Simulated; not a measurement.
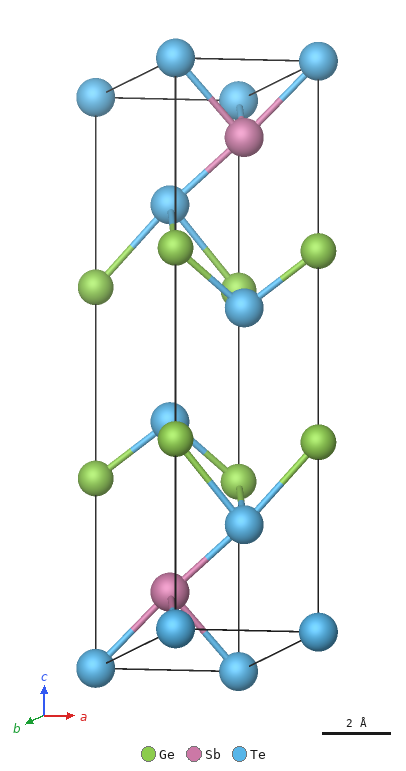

Crystal structure, ball-and-stick style, seen from a general direction. Thin lines show the conventional unit cell, with boundary atoms drawn in all their periodic places.

The lattice constants are a = 4.266 Å, b = 4.266 Å, c = 18.027 Å, α = 90.00°, β = 90.00°, γ = 120.00°.

Question: What is the chemical formula?

Answer: Ge2Sb2Te5. The cell holds 2 Ge, 2 Sb, 5 Te, counting shared atoms by their share.

Question: Which of the 230 space groups is it?

Answer: P-3m1 (No. 164), with Ge on 2c, Sb on 2d, Te on 1a, Te on 2d and Te on 2d.

Its origin is a structure listed in the Materials Project. Relaxation method: DFT PBE, scalar-relativistic, plane waves, PAW.

The PBE cell relaxation behind this took 4.2 min of wall time on one thread of Intel Xeon Platinum 8488C (Sapphire Rapids). Shared host; development build.
